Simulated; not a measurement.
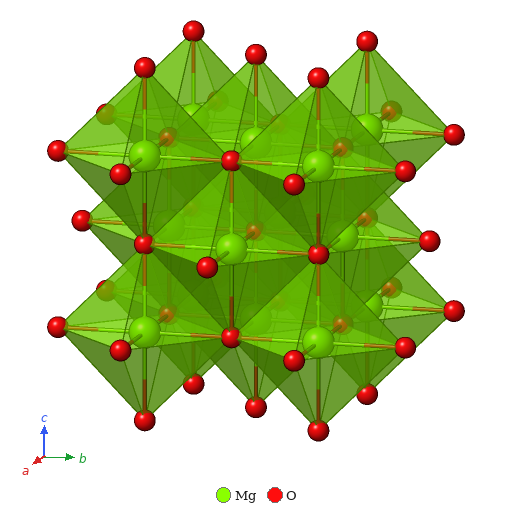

System: MgO, space group Fm-3m (No. 225). The picture shows the conventional cell.

Starting cell:
```xyz
2
Lattice="0.0000 2.0890 2.0890 2.0890 0.0000 2.0890 2.0890 2.0890 0.0000" Properties=species:S:1:pos:R:3 pbc="T T T"
Mg    0.0000    0.0000    0.0000
O     2.0890    2.0890    2.0890
```

How it was computed, with an electronic-structure code: optical phonons of an insulator on the approach to the zone centre along x, y and z with the field of polar modes, imaginary frequencies are negative; plane waves with PAW datasets. Level: PBE, no spin polarisation.

| setting | value |
| --- | --- |
| wave cutoff | 420 eV |
| k mesh | 10×10×10 |
| occupations | fixed |
| pressure | 9 GPa |

Predict the polar optical modes, transverse and longitudinal, approaching the zone centre along x.

The transverse (TO, twofold) lines lie at 415.1 and the longitudinal (LO) ones at 718.3 cm⁻¹, the same along x, y and z by the cubic symmetry.

```csv
at,frequency (cm⁻¹),degeneracy,dipole strength ((D/Å)²/amu)
x,415.1,2,18.7
x,718.3,1,9.33
```

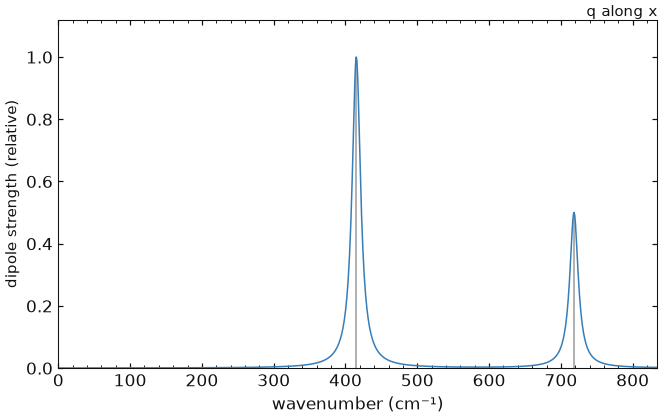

Lines are broadened by Lorentzians of 14 cm⁻¹ full width; the spectrum is scaled to its strongest line.

Time and hardware: the PBE phonon run behind this took 10 s on one thread of Arm Neoverse V1, with a peak memory of 0.35 GiB. Command: `dft run input.yaml --threads 1 --pin off --max-ram 3072MiB --backend cpu --events-out ev --progress --plain --runs-dir out`. The host was shared, so the time is rough. The program was a development build.
